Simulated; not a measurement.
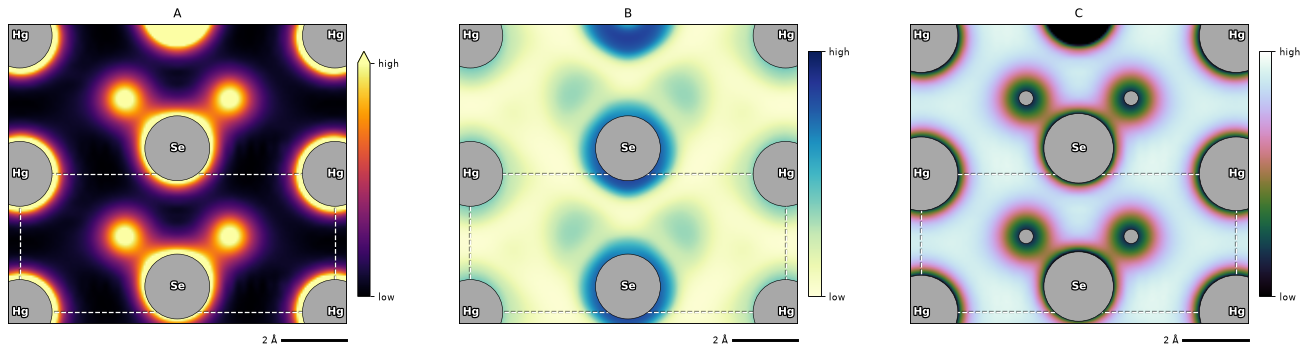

HgSe: 3 fields on the (11̄0) plane of the conventional cell, with unlabelled colour scales. Grey discs cover the atomic cores.

Space group P3₂21; a structure from a database of computed crystals, not necessarily the ambient phase; started from the database structure prototype, which need not be the ambient phase; computed pressure about 3 GPa in this cell.

These are results of an electronic-structure code, DFT, PBE, plane waves, PAW, not measurements.

Which field does each panel show? The fields are: electron localisation function, electrostatic potential energy of an electron and valence pseudo-density.

Panel A: valence pseudo-density. Panel B: electron localisation function. Panel C: electrostatic potential energy of an electron (low next to the atoms, rising into the space between them).

Run time: the PBE single point behind this (6 atoms in its input) needed 7.2 s on 4 threads of Arm Neoverse N1, with a peak memory of 0.54 GiB. The host was shared, and the program was a development build.
